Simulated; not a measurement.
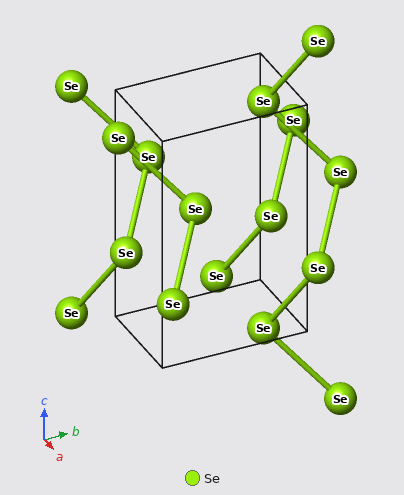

Structure drawing (ball-and-stick), viewed slightly off an axis. The frame is the conventional unit cell; atoms at its boundary are shown with their periodic copies. The first bonded neighbours in the surrounding cells are also shown.

Se, space group P3_121 (No. 152), a = 4.293 Å, b = 4.293 Å, c = 5.041 Å, α = 90.00°, β = 90.00°, γ = 120.00°. The model was built from a structure listed in the Materials Project. Earlier steps of the study may have refined or changed the cell and positions. It went into a calculation with the program.

This one geometry was computed with an electronic-structure code (DFT, plane waves, PAW) at three levels of theory: PBE, r2SCAN and HSE06.

Which level gives the highest pressure at this volume, and what does that say about its equilibrium volume?

Highest: PBE (2.3 GPa), which points to the largest equilibrium volume. Lowest, with the smallest volume: HSE06 (0.1 GPa). Levels within 0.5 GPa of each other can't be told apart.

How does the band gap change with the level of theory?

PBE: a gap of 0.83 eV, indirect; r2SCAN: a gap of 1.06 eV, indirect; HSE06: a gap of 1.56 eV, indirect.

Collect the results in a table.

| level | cutoff (eV) | k-mesh of the run's cell | gap (eV) | pressure (GPa) |
| --- | --- | --- | --- | --- |
| PBE | 420 | 12×12×6 | 0.83 | 2.3 |
| r2SCAN | 500 | 12×12×6 | 1.06 | 0.8 |
| HSE06 | 420 | 6×6×4 | 1.56 | 0.1 |

Gaps are taken on the k-mesh, the band path or extra points of each run.

Wall time of the runs with 3 atoms in the input: PBE single point, 4.3 s; r2SCAN single point, 7.6 s; HSE06 single point, 69 s. They ran on 4 threads of Intel Xeon Platinum 8488C (Sapphire Rapids). Launch command: `dft run input.yaml --threads 4 --pin off --max-ram 4608MiB --backend cpu --events-out ev --progress --plain --runs-dir out`. This isn't a like-for-like benchmark. The hosts were shared with other jobs. The program was a development build.
